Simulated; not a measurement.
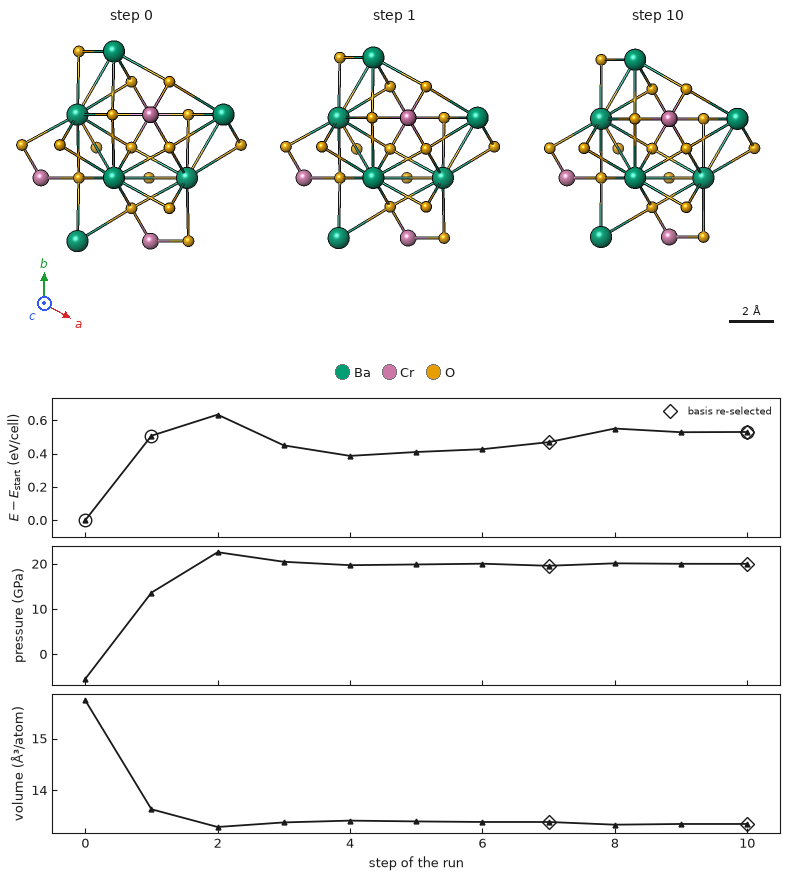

Frames of a relaxation of a crystal of Ba₃Cr₂O₈ (set up in R-3m), marked on the history of the run. The picture is a ball-and-stick view of the atoms within 5.0 Å of the atom that moves most (axes of the conventional cell (3 times the calculation's cell)), seen along the c axis. Lengths and directions refer to the drawn axes.

The start goes back to a measured structure.

Method: DFT, PAW plane waves, PBE. Settings: plane-wave cutoff 420 eV; k-point mesh 4 × 4 × 4; occupations gaussian; smearing width 0.0299 eV; collinear spin; cell and atoms relaxed; force threshold 0.03 eV/Å; at most 60 steps.

> Describe the path.

The energy rises by 0.529 eV per cell of the calculation in 8 accepted moves (10 points after the start). With the target pressure of 20 GPa, the enthalpy E + pV changes by −3.357 eV per cell of the calculation. The largest force component goes from 3.1 to 0.00052 eV/Å. The pressure goes from −5.49 to 19.99 GPa. The SCF was repeated twice at an unchanged geometry on a basis and grid sized afresh for the cell, which shifted the energy by 42.0 meV per cell of the calculation at most. The largest moves relative to the cell, 0.053 Å, are those of O atoms. Largest moves by element: O 0.053 Å, Cr 0.046 Å, Ba 0.002 Å. The volume changes by −15.2 %, with a = b 5.757 → 5.378 Å (−6.6 %), c 21.388 → 20.776 Å (−2.9 %). Near-neighbour distances that change, for instance: Ba–Cr 3.687 → 3.451 Å, Ba–Ba 3.712 → 3.494 Å, Ba–O 3.327 → 3.110 Å, Ba–Cr 3.514 → 3.314 Å. Among the angles between lasting bonds that change: Ba–O–Cr 107.5° → 104.3°, O–Cr–O 110.2° → 107.2°, Ba–O–Cr 144.5° → 147.5°. The space group stays R-3m (No. 166). Energy changes below include the shifts from bases selected anew. From step 0 to 1: O atoms move most (0.03 Å), volume −13.4 %, energy +0.507 eV per cell of the calculation. From step 1 to 10: O atoms move most (0.05 Å), volume −2.1 %, energy +22.7 meV per cell of the calculation.

| step | E − E(0), meV/atom | largest force component, eV/Å | pressure, GPa | volume, Å³/atom | note |
| --- | --- | --- | --- | --- | --- |
| 0 | 0.00 | 3.1208 | -5.49 | 15.740 |  |
| 1 | 38.99 | 2.1069 | 13.62 | 13.630 |  |
| 2 | 48.73 | 0.2312 | 22.57 | 13.286 |  |
| 3 | 34.54 | 0.1210 | 20.45 | 13.375 |  |
| 4 | 29.69 | 0.0859 | 19.70 | 13.410 |  |
| 5 | 31.48 | 0.1159 | 19.86 | 13.394 |  |
| 6 | 32.78 | 0.0040 | 20.02 | 13.383 |  |
| 7 | 36.02 | 0.0057 | 19.56 | 13.383 | same geometry, new basis |
| 8 | 42.31 | 0.0258 | 20.11 | 13.331 |  |
| 9 | 40.62 | 0.0005 | 20.00 | 13.345 |  |
| 10 | 40.73 | 0.0005 | 19.99 | 13.345 | same geometry, new basis |

Cost: the run behind this (13 atoms in its input) took 2.5 min of wall time on 2 threads of Arm Neoverse V2. Command: `dft run input.yaml --threads 2 --pin off --max-ram 4096MiB --backend cpu --events-out ev --progress --plain --runs-dir out`. The host was shared with other jobs. The program was a development build.
